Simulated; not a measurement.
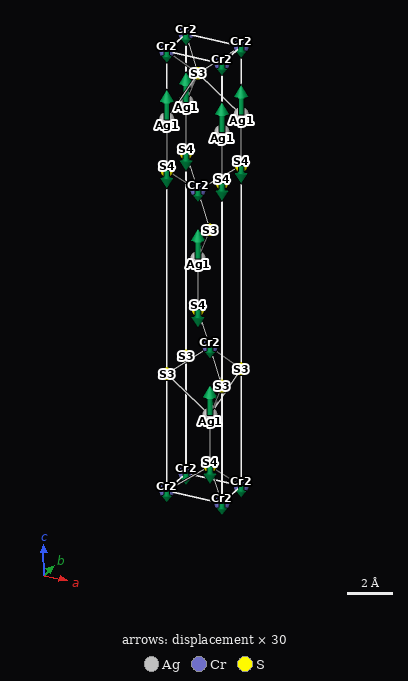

This is a relaxation of crystalline CrAgS2 (set up in R3m). The starting structure is drawn; green arrows show the displacements (the part carried along by the change of the cell is left out), magnified 30 times.

The picture is a ball-and-stick view of the conventional cell (3 times the calculation's cell), seen slightly off an axis. Lengths and directions refer to the drawn axes.

The run lets cell and atoms move.

Method: Kohn-Sham DFT of a periodic cell, PBEsol, built-in PAW.

The input:
```yaml
crystal:
  lattice:
    - [1.7487, 1.0096124157, 6.827]
    - [-1.7487, 1.0096124157, 6.827]
    - [0.0, -2.0192248315, 6.827]
  atoms:
    - { symbol: Ag, position: [0.844, 0.844, 0.844] }
    - { symbol: Cr, position: [0.0, 0.0, 0.0], spin: 3.0 }
    - { symbol: S, position: [0.2659, 0.2659, 0.2659] }
    - { symbol: S, position: [0.7287, 0.7287, 0.7287] }
hamiltonian:
  xc: pbesol
  pseudopotentials: { kind: paw }
magnetization:
  spin_polarized: true
kpoints:
  mp_grid: { grid: [9, 9, 9] }
scf:
  occupations: { method: fermi_dirac, width: 0.05 }
output:
  forces: true
  stress: true
relax:
  f_tol: 0.01
  max_steps: 40
  cell: { stress_tol: 0.05 }
```

Run as
```bash
dft run input.yaml --threads 2 --pin off --max-ram 5120MiB --backend cpu --events-out ev --progress --plain --runs-dir out
```

What did the optimiser do to the structure, and how much energy did it gain?

Over 3 accepted moves (4 points after the start) the energy falls by 13.8 meV per atom. Largest force component: 0.57 eV/Å at the start, 0.0038 eV/Å at the end. The pressure goes from −3.75 to −0.01 GPa. At 1 point the geometry stayed and the basis and grid were re-selected for the new cell (energy shift of 0.1 meV per atom at most each time). Ag1 moves most relative to the cell: 0.049 Å along +c. Largest moves by element: Ag 0.049 Å, S 0.030 Å, Cr 0.020 Å. Cell: a = b 3.497 → 3.476 Å (−0.6 %), c 20.481 → 19.994 Å (−2.4 %). Volume −3.6 %. Near-neighbour distances that change, for instance: Ag1–S3 2.714 → 2.645 Å, Cr2–S3 2.446 → 2.406 Å, Cr2–S4 2.386 → 2.354 Å, Ag1–S4 2.361 → 2.384 Å. Among the angles between lasting bonds that change: Ag1–S3–Cr2 76.3° → 74.1°. The space group stays R3m (No. 160).

The PBEsol cell relaxation behind this (4 atoms in its input) took 69 s on 2 threads of Arm Neoverse V2, with a peak memory of 0.55 GiB. The host was shared, and the program was a development build.
